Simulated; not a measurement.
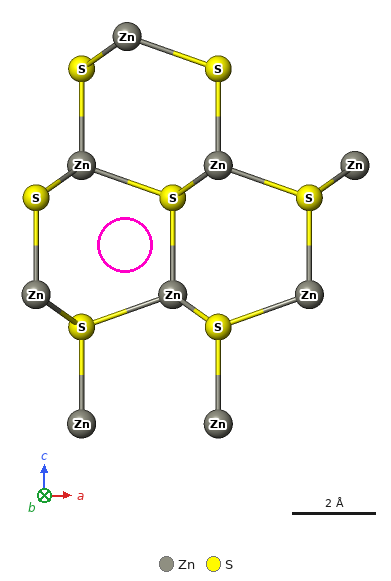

Perfect ZnS. A ball-and-stick model of the atoms within 5.4 Å of one point, in a slice 5.0 Å thick across the line of sight, seen along the b axis.

All numbers below come from an electronic-structure code, DFT PBE, scalar-relativistic, plane waves, PAW. (plane-wave cutoff 420 eV; k-point mesh 2 × 2 × 2; occupations gaussian; smearing width 0.01 eV; no spin polarisation) The cell is small and the k-mesh coarse, so the numbers are rough. The axes drawn are those of the host's conventional cell.

An extra oxygen atom is put between the host's atoms (an interstitial) at the ringed place, in charge state 0. The supercell has 32 sites, and the atoms are relaxed at the host's cell.

How do the neighbours respond?

Answer. The O atom starts with 4 S at 2.47 to 2.93 Å, 4 Zn at 2.49 to 2.89 Å around its place and ends with 1 S at 1.63 Å, 1 Zn at 1.92 Å. Of the host's atoms, a sulfur atom moves furthest from its site, by 0.51 Å. The O atom itself moves about 1.88 Å from where it was put, the exact value depending on how a shift of the host is counted.

The relaxed defect, seen from the same direction:

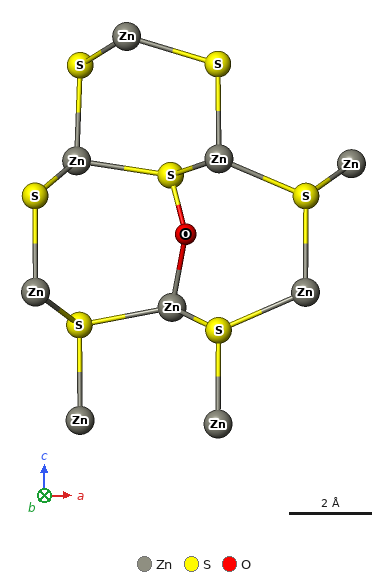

Wall time of the runs, where recorded: PBE single point (32 atoms), 5.6 s on 4 threads of Intel Xeon 6975P-C (Granite Rapids); PBE relaxation (33 atoms), 3.3 min on 4 threads of Intel Xeon Platinum 8488C (Sapphire Rapids). Each time covers all that its run computed. The machines were shared, so the times are rough. The program was a development build.
